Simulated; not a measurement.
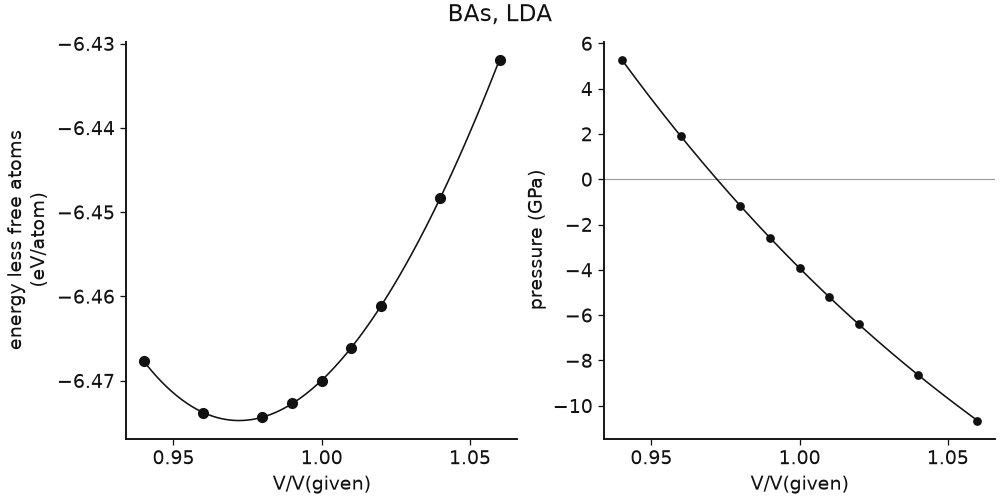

The picture above shows the energy less free atoms and pressure against V/V(given) for BAs, space group F-43m (No. 216).

Cell as given: a = 3.378 Å, b = 3.378 Å, c = 3.378 Å, α = 60.00°, β = 60.00°, γ = 60.00°; 2 atoms.

Computed with an electronic-structure code: periodic Kohn-Sham DFT of a crystal at fixed atoms, scaled to the stated factor times the given cell; pressure positive in compression, energy less spherical unpolarised free atoms. Level: LDA.

```tsv
setting	value
method	all-electron LAPW
relativity	scalar
k mesh	13×13×13
occupations	Fermi–Dirac
smearing width	0.05 eV
basis error target	0.5 (meV/atom)
nucleus	Gaussian
```

V(given) is 13.63 Å³/atom.

What equilibrium volume and bulk modulus follow from the curve?

Answer. A third-order Birch–Murnaghan fit gives V0 = 13.25 Å³/atom, B0 = 147 GPa and B′ = 4.2.

Read off the course of the pressure.

Answer. It falls from 5.3 GPa at V/V(given) 0.94 to −10.7 GPa at 1.06, and changes sign near 0.97.

The computed values:

```tsv
V/V(given)	energy less free atoms (eV/atom)	pressure (GPa)
0.94	-6.4677	5.3
0.96	-6.4738	1.9
0.98	-6.4743	-1.2
0.99	-6.4727	-2.6
1.00	-6.4700	-3.9
1.01	-6.4661	-5.2
1.02	-6.4611	-6.4
1.04	-6.4483	-8.6
1.06	-6.4319	-10.7
```

Cost: 9 timed runs behind this (inputs of 2 atoms) took 17 to 26 s of wall time each (median 19 s), on one thread of Intel Xeon Platinum 8488C (Sapphire Rapids). Launch command: `dft run input.yaml --threads 1 --pin off --max-ram 3072MiB --backend cpu --events-out ev --progress --plain --runs-dir out`. The hosts were shared, and the program was a development build.
